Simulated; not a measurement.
## MoS2: a failed or faulty run and its cure

System: MoS2 (P2₁/m, 6 atoms in the cell).
Method of run 1: DFT, LDA, dispersion d3bj, plane waves, PAW, PAW set soft_1.

The structure derives from an entry of the Crystallography Open Database. Text and figures count atoms from 1; the logs count them from 0 in places.

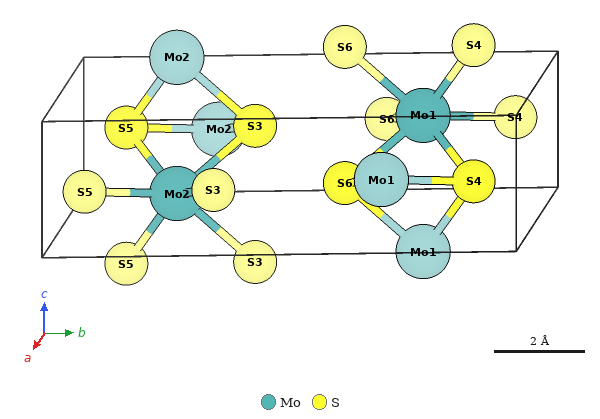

Figure 1. The input geometry (ball-and-stick view of the cell of the calculation, set on other vectors, seen at an oblique angle; neighbours outside the cell are drawn fainter; atoms are numbered from 1 in the order of the input). An atom can appear more than once, as a periodic image.

**Input file, run 1**
```yaml
crystal:
  lattice:
    - [3.0591491561, 0.0, 0.0]
    - [-1.529574578, 2.6493008831, 0.0]
    - [0.0, 0.0, 11.3860957964]
  atoms:
    - { symbol: Mo, position: [0.2765054374, 0.6666666667, 0.25] }
    - { symbol: Mo, position: [0.7234945626, 0.3333333333, 0.75] }
    - { symbol: S, position: [0.3895689124, 0.6666666667, 0.6142432848] }
    - { symbol: S, position: [0.6104310876, 0.3333333333, 0.1142432848] }
    - { symbol: S, position: [0.3895689124, 0.6666666667, 0.8857567152] }
    - { symbol: S, position: [0.6104310876, 0.3333333333, 0.3857567152] }
basis:
  ecutwfc: 420
kpoints:
  mp_grid: { grid: [12, 12, 4] }
hamiltonian:
  xc: lda
  pseudopotentials: { kind: paw, paw: { folder: soft_1 } }
  dispersion: d3bj
scf:
  occupations: { method: gaussian, width: 0.05 }
  mixing_beta: 400
  max_iter: 75
output:
  forces: true
  eigenvalues: true
  stress: true
```

Launched with:
```bash
dft run input.yaml --threads 2 --pin off --max-ram 4096MiB --backend cpu --events-out ev --progress --plain --runs-dir out
```

Hardware: 2 threads of Arm Neoverse N1, 98 GiB of memory available, shared host.

**Output (run 1)**
```
Error: YAML parse error: error: line 23 column 3: unknown field `mixing_beta`, expected one of max_iter, algorithm, n_extra_bands, self_checks, convergence, lower_state_search, omitted_lower_state_checks, lower_solution_reach, mixing, occupations, eigensolver, initial_density, exx
  --> <input>:23:3
   |
21 | scf:
22 |   occupations: { method: gaussian, width: 0.05 }
23 |   mixing_beta: 400
   |   ^ unknown field `mixing_beta`, expected one of max_iter, algorithm, n_extra_bands, self_checks, convergence, lower_state_search, omitted_lower_state_checks, lower_solution_reach, mixing, occupations, eigensolver, initial_density, exx
24 |   max_iter: 75
25 | output:
   |
```

> What should be changed in this input?

A setting was made wrong on purpose: a keyword of another program (`scf.mixing_beta`). The program refused the input: “YAML parse error: error: line 23 column 3: unknown field `mixing_beta`, expected one of max_iter, algorithm, n_extra_bands, self_checks, convergence, lower_state_search, omitted_lower_state_checks, lower_solution_reach, mixing, occupations, eigensolver, initial_density, exx --> <input>:23:3 | 21 | scf: 22 | …”

A run of the same system that converges differs from this input as follows (lines with − go, lines with + come):
```diff
-  mixing_beta: 400
-  max_iter: 75
```

**Output, shortened to warnings, some set-up lines, iterations and results (run 2)**
```
Warning: [file] the record states the generating functional pbe (its physics header spells it `PBE`), which answers neither for hamiltonian.xc's functional nor for the lda family's — results may be inconsistent (PPs are generated against a specific XC)
Warning: [file] the record states the generating functional pbe (its physics header spells it `PBE`), which answers neither for hamiltonian.xc's functional nor for the lda family's — results may be inconsistent (PPs are generated against a specific XC)
Warning: the engine holds no damping parameters fitted to this dispersion correction and functional, so the run takes those fitted to pbe (hamiltonian.dispersion, under Limitations)
Basis set: ecut = 420 eV, 1803 PW (Γ)
Symmetry: 4 space group operations
k-points: 222 of 576
Initial density: superposition of atomic densities (chi_scale 0.1, normalization cell, long waves kept (reshape's long-wave potential 0.05 eV rms))
[...]
SCF iter   1: F=—  HF=-13174.266900 eV  |F-HF|=—  |Δ(HF+E_count)|=         —  Δρ=6.24e-2  dr2=4.82e0  ethr=3.10e-3  ⟨swp⟩=9.3  Hψ=39624  notcnv=0
SCF iter   2: F=—  HF=-13172.995458 eV  |F-HF|=—  |Δ(HF+E_count)|=    1.27e0  Δρ=3.24e-2  dr2=1.35e0  ethr=3.10e-3  ⟨swp⟩=2.4  Hψ=13021  notcnv=0  defer=359
SCF iter   3: F=—  HF=-13172.542112 eV  |F-HF|=—  |Δ(HF+E_count)|=   4.53e-1  Δρ=4.92e-3  dr2=2.79e-2  ethr=2.59e-3  ⟨swp⟩=2.9  Hψ=11842  notcnv=0  defer=359
SCF iter   4: F=—  HF=-13172.535228 eV  |F-HF|=—  |Δ(HF+E_count)|=   6.88e-3  Δρ=1.06e-3  dr2=1.87e-3  ethr=5.36e-5  ⟨swp⟩=2.0  Hψ=11568  notcnv=0  defer=359
SCF iter   5: F=—  HF=-13172.535216 eV  |F-HF|=—  |Δ(HF+E_count)|=   1.16e-5  Δρ=3.17e-4  dr2=7.66e-5  ethr=3.59e-6  ⟨swp⟩=2.1  Hψ=11462  notcnv=0  defer=359
SCF iter   6: F=—  HF=-13172.535219 eV  |F-HF|=—  |Δ(HF+E_count)|=   2.59e-6  Δρ=4.19e-5  dr2=1.76e-6  ethr=1.47e-7  ⟨swp⟩=2.3  Hψ=11610  notcnv=0  defer=359
SCF iter   7: F=—  HF=-13172.535220 eV  |F-HF|=—  |Δ(HF+E_count)|=   4.55e-7  Δρ=1.19e-5  dr2=1.37e-7  ethr=1.92e-10  ⟨swp⟩=13.8  Hψ=40090  notcnv=0
SCF iter   8: F=-13172.535220 eV  HF=-13172.535220 eV  |F-HF|=8.04e-10  |Δ(HF+E_count)|=   5.61e-9  Δρ=1.76e-6  dr2=3.18e-9  ethr=1.92e-10  ⟨swp⟩=5.0  Hψ=26247  notcnv=0
SCF 1 converged in 8 iterations: F = -13172.535220 eV  dr2 = 3.18e-9
SCF converged after 8 iterations
Free energy (F): -13172.535220 eV
Harris-Foulkes:  -13172.535220 eV  (|F-HF|=8.04e-10)
Internal energy: -13172.535219 eV  (E = F + TS)
E sigma→0 (E₀):  -13172.535220 eV
Entropy (-TS):   -0.000000 eV (-0.000 meV/atom)
Fermi energy:    13.767273 eV
--- Per-component energies (eV) ---
  E_band       = -197.469356
  E_kinetic    = 1287.331057
  E_local      = -3337.524444  (includes V_loc(G=0)·N_el)
  E_nonlocal   = 449.808214
  E_hartree    = 1275.733410
  E_xc         = -710.866591
  E_vxc        = -780.428683  (∫ρ·V_xc dr)
  E_paw        = -8508.059217  (= ΣΔE_a)
  E_vpaw       = -368.124177  (= ΣTr[D̂ρ^β])
  E_aug_tail   = 0.000083  (compensation charges beyond the density's cutoff)
  E_ewald      = -3627.546078
  E_disp       = -2.970075  (pairwise vdW)
  E_core_change = 1.558422  (= ΣΔE_core)
  E_smearing   = -0.000000  (= −TS)
  E_closure    = -0.000000  (closes the sum)
  Σ components = -13172.535220   (vs F -13172.535220, Δ=0.00e0)
--- Forces (eV/Å), atoms counted from 1 ---
  atom   1  Mo     0.17704424    -0.01866460     0.00000000
  atom   2  Mo    -0.17704424     0.01866460     0.00000000
  atom   3  S     -0.05923191     0.04098997    -0.37938916
  atom   4  S      0.05923191    -0.04098997    -0.37938916
  atom   5  S     -0.05923191     0.04098997     0.37938916
  atom   6  S      0.05923191    -0.04098997     0.37938916
  max |Σ_I F_I| component: 2.78e-17 eV/Å
--- Stress (GPa, compression-positive) ---
        4.766352      -0.187763       0.000000
       -0.187763       5.000169       0.000000
        0.000000       0.000000       6.022909
  P = ⅓ Tr σ = 5.2631 GPa (52.631 kbar)
```

**The two runs side by side**

| quantity | run 1 | run 2 |
| --- | --- | --- |
| outcome | refused | converged |
| free energy per atom (eV) | – | −2195.4225 |
| gap on the mesh (eV) | – | 0.30 |
| pressure (GPa) | – | 5.26 |
| volume per atom (Å³) | – | 15.38 |
| largest force (eV/Å) | – | 0.386 |
| SCF iterations | – | 8 |
| irreducible k-points | – | 222 |
| plane waves at Γ | – | 1803 |

Notes on run 2: Notes on the run: the PAW datasets were made with another functional; the dispersion correction has no parameters fitted for this combination and takes those fitted for PBE. The cell is under a pressure of 5.3 GPa at this level, so it is not at its volume of zero pressure.
